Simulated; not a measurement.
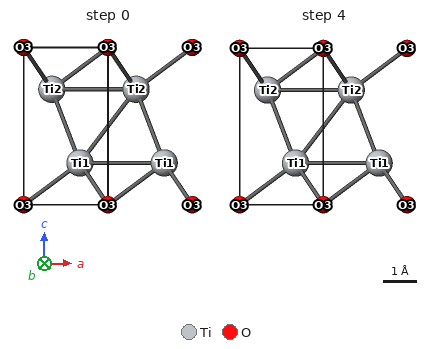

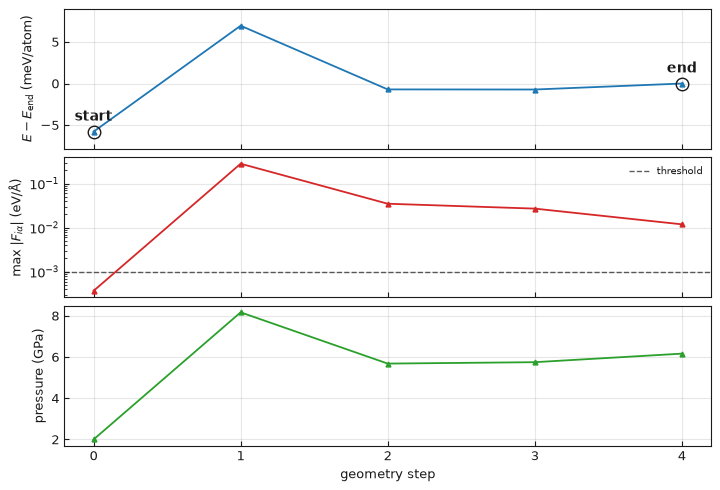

First and last geometry of a relaxation of solid Ti$_{2}$O (set up in P-3m1), with the history of the run. A ball-and-stick model of the cell of the calculation, repeated 2 × 1 × 1 with one cell outlined, seen along the b axis.

Case: relaxed at 6 GPa.

Level of theory: DFT PBE, scalar-relativistic, plane waves, PAW. (plane-wave cutoff 420 eV; k-point mesh 18 × 18 × 10; occupations fermi dirac; smearing width 0.15 eV; target pressure 6 GPa; no spin polarisation; cell and atoms relaxed; force threshold 0.001 eV/Å; at most 60 steps)

**Read the history and describe the run.**

The run was cut off at its time limit before it had confirmed the relaxation, so the last structure need not be the relaxed one. No atom moves by more than 0.005 Å relative to the cell. The drawn cell changes as follows: a = b 2.968 → 2.946 Å (−0.7 %), c 4.796 → 4.767 Å (−0.6 %); the volume changes by −2.1 %. Near-neighbour distances that change, for instance: Ti1–Ti2 2.825 → 2.802 Å, Ti1–Ti1 2.968 → 2.946 Å, Ti1–Ti2 (another image) 3.072 → 3.057 Å, Ti1–O3 2.136 → 2.123 Å. The space group stays P-3m1 (No. 164). The energy rises by 5.8 meV per atom in 4 geometry steps. With the target pressure of 6 GPa, the enthalpy E + pV changes by −3.6 meV per atom. The largest force component goes from 0.00037 to 0.012 eV/Å. The pressure goes from 2.00 to 6.16 GPa. The run took 2.5 min on 1 thread of Intel(R) Xeon(R) Processor @ 2.50GHz (Skylake/Cascade Lake), on a shared host, peak memory 0.6 GiB.

| step | E − E(0), meV/atom | largest force component, eV/Å | pressure, GPa | volume, Å³/atom |
| --- | --- | --- | --- | --- |
| 0 | 0.00 | 0.0004 | 2.00 | 12.195 |
| 1 | 12.74 | 0.2833 | 8.17 | 11.816 |
| 2 | 5.08 | 0.0350 | 5.68 | 11.966 |
| 3 | 5.07 | 0.0271 | 5.75 | 11.964 |
| 4 | 5.78 | 0.0119 | 6.16 | 11.943 |
